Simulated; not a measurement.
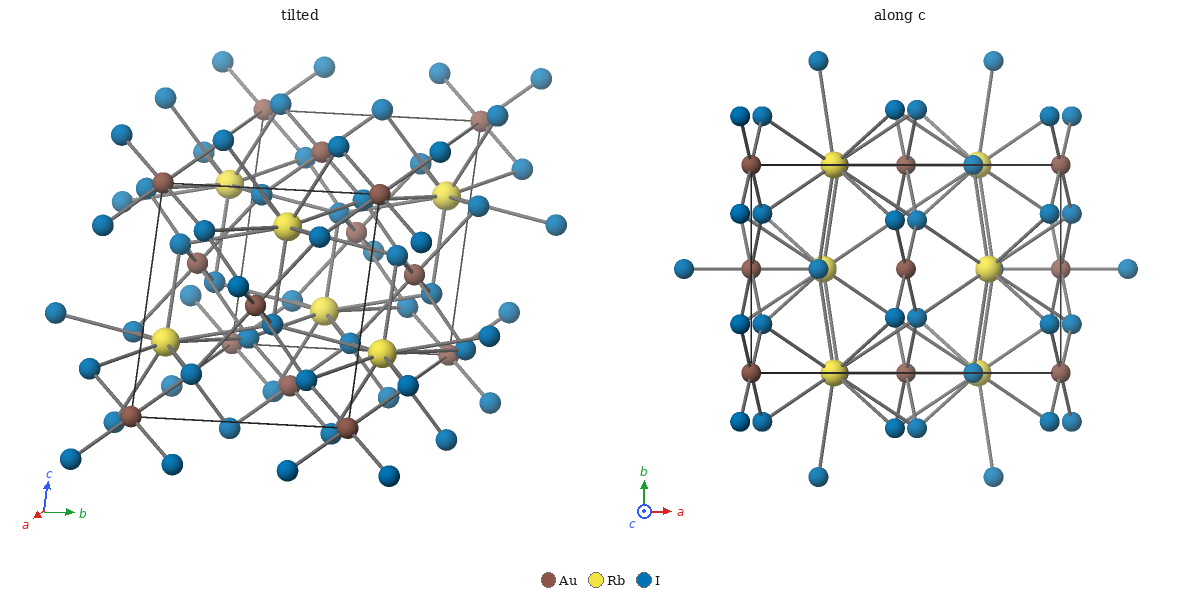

The image is a ball-and-stick drawing of a crystal, viewed slightly off an axis and along the c axis. The lines enclose the conventional unit cell; boundary atoms appear with their images. Some atoms of the next cells are drawn as well.

Edges and angles: a = 13.64 Å, b = 7.96 Å, c = 8.75 Å, α = 90.00°, β = 119.74°, γ = 90.00°.

The composition is RbAuI3.

What are the crystal system and the lattice centring?

Answer. Base-centred monoclinic.

Name the space group.

Answer. C2/m (No. 12), with Au on 2a, Au on 2d, Rb on 4i, I on 8j and I on 4i.

Note that this is a measured structure from the Crystallography Open Database, scaled to 100.9 % of the listed volume, and that it hasn't been relaxed. It was run through an electronic-structure code as a DFT input.

Time and hardware: the run behind this (10 atoms in its input) took 5.4 min (wall time) on one thread (processor not recorded). The program was a development build.
